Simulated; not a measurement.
**Zn2SeS: geometry relaxation (part 2 of 2)**

Zn2SeS (R3m, 4 atoms in the cell); DFT PBE, scalar-relativistic, plane waves, PAW, no spin polarisation; cutoff 520 eV, 9×9×9 k-mesh, Gaussian smearing of 0.02 eV. The structure derives from a Materials Project entry.

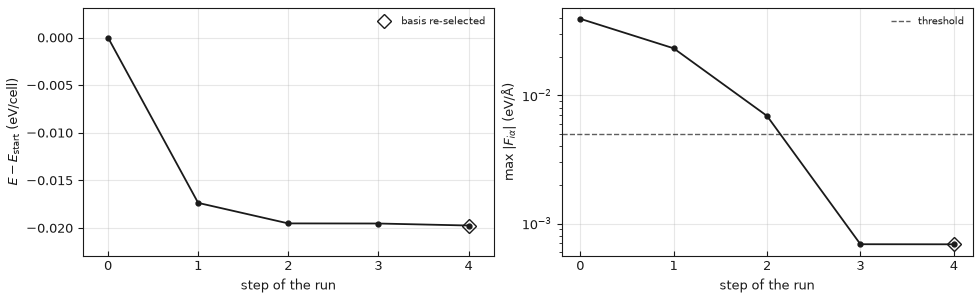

Figure 1. Progress of the relaxation, step by step (the first geometry is step 0 here and step 1 in the log).

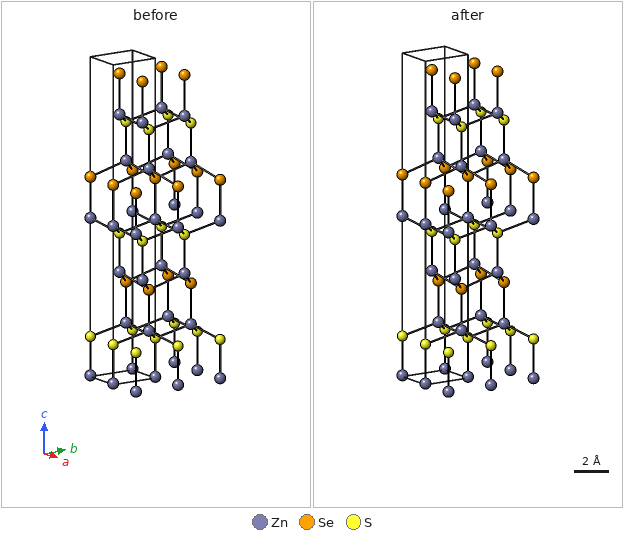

Figure 2. Before (left) and after (right) the relaxation, at one scale (ball-and-stick view of the cell 3 times as large as that of the calculation, set on its symmetry axes, repeated 2 × 2 × 1, seen slightly off an axis). No atom moves by more than 0.005 Å relative to the cell. The drawn cell changes as follows: a 3.908 → 3.950 Å (+1.1 %), b 3.907 → 3.950 Å (+1.1 %), c 19.151 → 19.373 Å (+1.2 %); the volume changes by +3.4 %. Distances before and after: Zn1–Se3 2.421 → 2.449 Å, Zn2–Se3 2.454 → 2.482 Å, Zn2–S4 2.369 → 2.395 Å, Zn1–S4 2.329 → 2.354 Å. The space group stays R3m (No. 160). The energy falls by 19.5 meV per cell of the calculation in 3 geometry steps. Largest force component: 0.04 eV/Å at the start, 0.00069 eV/Å at the end. Pressure: 2.26 GPa at the start and 0.00 GPa at the end. A last SCF at the same geometry on a re-selected plane-wave basis shifts the energy by −0.2 meV per cell of the calculation. (Atoms are counted from 1 in the order of the input.)

```
basis re-selected at this cell: Δ(F+E_penalty+E_count) = -2.102e-4 eV, ΔP = +0.003 GPa vs the last step (what re-selecting the basis moved, of the pressure what is left beyond the Pulay correction that the steps carried, after the strain that the cell walked since its last selection, with what the two solves' SCF thresholds leave and, on support functions, any second-order correction that the steps lacked; it is no measure of the basis error at this ecutwfc). This SCF's stress stands 3.52e-3 GPa from its target on what of the cell is left free (relax.cell.stress_tol is 5.00e-2 GPa) and its largest allowed force component is 6.88e-4 eV/Å (relax.f_tol is 5.00e-3 eV/Å): within both
SCF converged after 7 iterations
Free energy (F): -13012.226414 eV
Harris-Foulkes:  -13012.226414 eV  (|F-HF|=3.15e-10)
Internal energy: -13012.226414 eV  (E = F + TS)
E sigma→0 (E₀):  -13012.226414 eV
Fermi energy:    6.796569 eV
--- Per-component energies (eV) ---
  E_band       = -390.300811
  E_kinetic    = 486.861702
  E_local      = -6720.146597  (includes V_loc(G=0)·N_el)
  E_nonlocal   = 662.497915
  E_hartree    = 3026.104888
  E_xc         = -475.067496
  E_vxc        = -288.720207  (∫ρ·V_xc dr)
  E_paw        = -6169.180434  (= ΣΔE_a)
  E_vpaw       = -583.003448  (= ΣTr[D̂ρ^β])
  E_aug_tail   = -0.000164  (compensation charges beyond the density's cutoff)
  E_ewald      = -3823.296228
  E_smearing   = -0.000000  (= −TS)
  E_closure    = 0.000000  (closes the sum)
  Σ components = -13012.226414   (vs F -13012.226414, Δ=0.00e0)
--- Forces (eV/Å), atoms counted from 1 ---
  atom   1  Zn     0.00000000     0.00000000    -0.00057252
  atom   2  Zn     0.00000000    -0.00000000     0.00068775
  atom   3  Se    -0.00000000     0.00000000    -0.00018649
  atom   4  S     -0.00000000    -0.00000000     0.00007157
  max |Σ_I F_I| component: 3.23e-7 eV/Å
--- Stress (GPa, compression-positive) ---
        0.003523       0.000000       0.000000
        0.000000       0.003523       0.000000
        0.000000       0.000000       0.003270
  P = ⅓ Tr σ = 0.0034 GPa (0.034 kbar)
--- Band table (eV; the first three rows and the last of 85) ---
  k-point 0: bands = ["-40.5910", "-40.5866", "-40.5866", "-40.5781", "-40.5781", "-7.0585", "-6.2512", "-0.4398", "-0.4398", "-0.3970", "-0.2442", "-0.2442", "-0.0340", "-0.0340", "0.0825", "0.0825", "0.1808", "0.8670", "4.9782", "4.9782", "5.9164", "6.1199", "6.1199", "7.4731", "8.8859", "12.0261", "12.0261", "12.0771"]
  k-point 1: bands = ["-40.5910", "-40.5866", "-40.5866", "-40.5781", "-40.5780", "-6.9830", "-6.2141", "-0.4380", "-0.4219", "-0.3844", "-0.2441", "-0.2279", "-0.0453", "-0.0341", "0.0633", "0.0815", "0.1886", "0.9955", "4.3971", "4.8590", "5.2297", "5.7802", "5.9286", "8.2495", "9.5212", "11.7253", "12.1818", "12.3221"]
  k-point 2: bands = ["-40.5909", "-40.5866", "-40.5866", "-40.5781", "-40.5779", "-6.7751", "-6.1242", "-0.4264", "-0.3756", "-0.3464", "-0.2454", "-0.1874", "-0.0587", "-0.0341", "0.0410", "0.0826", "0.2071", "1.2965", "3.3851", "3.9369", "4.5823", "5.3728", "5.4967", "9.2534", "10.2347", "11.2889", "12.0636", "13.0152"]
  k-point 84: bands = ["-40.5910", "-40.5866", "-40.5866", "-40.5781", "-40.5780", "-6.6555", "-6.6008", "-0.4254", "-0.4058", "-0.3656", "-0.2707", "-0.2325", "-0.2258", "-0.0522", "-0.0511", "0.0756", "0.0772", "2.8703", "3.1692", "4.6542", "4.9471", "5.3871", "5.7961", "9.2282", "9.8286", "11.5131", "12.2072", "12.6728"]
--- Relaxed structure (4 steps of the walk, 4 accepted, 1 SCFs on fresh bases) ---
  F+E_penalty+E_count = -13012.22641381 eV   max|allowed force component| = 6.877e-4 eV/Å   (the final SCF, on the basis selected at the relaxed cell)
  cell:  # Å, volume = 87.2781 Å³
    - [1.975214336814097, 1.140390529049966, 6.457821676797608]
    - [-1.975214336814097, 1.140390529049966, 6.457821676797608]
    - [7.923848723246926e-34, -2.280781058150514, 6.457821676788676]
  atoms:
    - { symbol: Zn, position: [0.003833680344285875, 0.003833680344285875, 0.003833680344285875] }
    - { symbol: Zn, position: [0.4963568187538135, 0.4963568187538135, 0.4963568187538134] }
    - { symbol: Se, position: [0.6244505839127655, 0.6244505839127655, 0.6244505839127654] }
    - { symbol: S, position: [0.1253579169891351, 0.1253579169891351, 0.12535791698913507] }
```

Trajectory as extended XYZ (Å, eV, eV/Å), 5 frames, from step=1 to step=5:
```
4
Lattice="1.9538 1.1280 6.3837 -1.9538 1.1280 6.3837 0.0000 -2.2560 6.3837" Properties=species:S:1:pos:R:3:forces:R:3 step=1 energy=-13012.20668 pressure_GPa=2.26
Zn    0.0000    0.0000    0.0717    0.0000   0.0000   0.0245
Zn    0.0000    0.0000    9.5061    0.0000   0.0000  -0.0166
Se    0.0000    0.0000   11.9603    0.0000   0.0000  -0.0397
S     0.0000    0.0000    2.4006    0.0000   0.0000   0.0317
4
Lattice="1.9677 1.1360 6.4347 -1.9677 1.1360 6.4347 0.0000 -2.2721 6.4347" Properties=species:S:1:pos:R:3:forces:R:3 step=2 energy=-13012.22404 pressure_GPa=0.72
Zn    0.0000    0.0000    0.0771    0.0000   0.0000  -0.0230
Zn    0.0000    0.0000    9.5785    0.0000   0.0000   0.0233
Se    0.0000    0.0000   12.0543    0.0000   0.0000  -0.0121
S     0.0000    0.0000    2.4203    0.0000   0.0000   0.0117
4
Lattice="1.9747 1.1401 6.4564 -1.9747 1.1401 6.4564 0.0000 -2.2802 6.4564" Properties=species:S:1:pos:R:3:forces:R:3 step=3 energy=-13012.22619 pressure_GPa=0.04
Zn    0.0000    0.0000    0.0750    0.0000   0.0000  -0.0069
Zn    0.0000    0.0000    9.6133    0.0000   0.0000   0.0067
Se    0.0000    0.0000   12.0950    0.0000   0.0000  -0.0008
S     0.0000    0.0000    2.4282    0.0000   0.0000   0.0011
4
Lattice="1.9752 1.1404 6.4578 -1.9752 1.1404 6.4578 0.0000 -2.2808 6.4578" Properties=species:S:1:pos:R:3:forces:R:3 step=4 energy=-13012.22620 pressure_GPa=0.00
Zn    0.0000    0.0000    0.0743    0.0000   0.0000  -0.0006
Zn    0.0000    0.0000    9.6162    0.0000   0.0000   0.0007
Se    0.0000    0.0000   12.0978    0.0000   0.0000  -0.0002
S     0.0000    0.0000    2.4286    0.0000   0.0000   0.0001
4
Lattice="1.9752 1.1404 6.4578 -1.9752 1.1404 6.4578 0.0000 -2.2808 6.4578" Properties=species:S:1:pos:R:3:forces:R:3 step=5 energy=-13012.22641 pressure_GPa=0.00
Zn    0.0000    0.0000    0.0743    0.0000   0.0000  -0.0006
Zn    0.0000    0.0000    9.6162    0.0000   0.0000   0.0007
Se    0.0000    0.0000   12.0978    0.0000   0.0000  -0.0002
S     0.0000    0.0000    2.4286    0.0000   0.0000   0.0001
```

The run was set up as follows.

Input:
```yaml
crystal:
  lattice:
    - [1.9537496344, 1.1279978773, 6.383653157]
    - [-1.9537496344, 1.1279978773, 6.383653157]
    - [0.0, -2.2559957547, 6.383653157]
  atoms:
    - { symbol: Zn, position: [0.00374386, 0.00374386, 0.00374386] }
    - { symbol: Zn, position: [0.49637739, 0.49637739, 0.49637739] }
    - { symbol: Se, position: [0.62452694, 0.62452694, 0.62452694] }
    - { symbol: S, position: [0.12535081, 0.12535081, 0.12535081] }
basis:
  ecutwfc: 520.0
kpoints:
  mp_grid: { grid: [9, 9, 9] }
hamiltonian:
  xc: pbe
scf:
  occupations: { method: gaussian, width: 0.02 }
output:
  forces: true
  stress: true
  eigenvalues: true
relax:
  adjacent_minimum: "off"
  f_tol: 0.005
  max_steps: 80
  cell: { stress_tol: 0.05 }
```

Launched with:
```bash
dft run input.yaml --threads 1 --pin off --max-ram 2048MiB --backend cpu --events-out ev --progress --plain --runs-dir out
```

Summary:

| quantity | value |
| --- | --- |
| outcome | converged |
| space group (tolerance 0.01 Å) | R3m (160) |
| electrons treated | 46 |
| free energy | −13012.2264 eV |
| Fermi energy | 6.797 eV |
| gap on the k-point mesh | 1.35 eV |
| pressure | 0.00 GPa |
| final volume | 87.28 Å³ |
| largest force (length of the vector) at the end | 0.001 eV/Å |
| final cell | a = 6.849 Å, b = 6.849 Å, c = 6.849 Å, α = 33.52°, β = 33.52°, γ = 33.52° |
| hardware | 1 thread of Arm Neoverse V2, 24 GiB of memory available, shared host |
| wall time | 2.2 min |
| peak memory | 0.51 GiB |
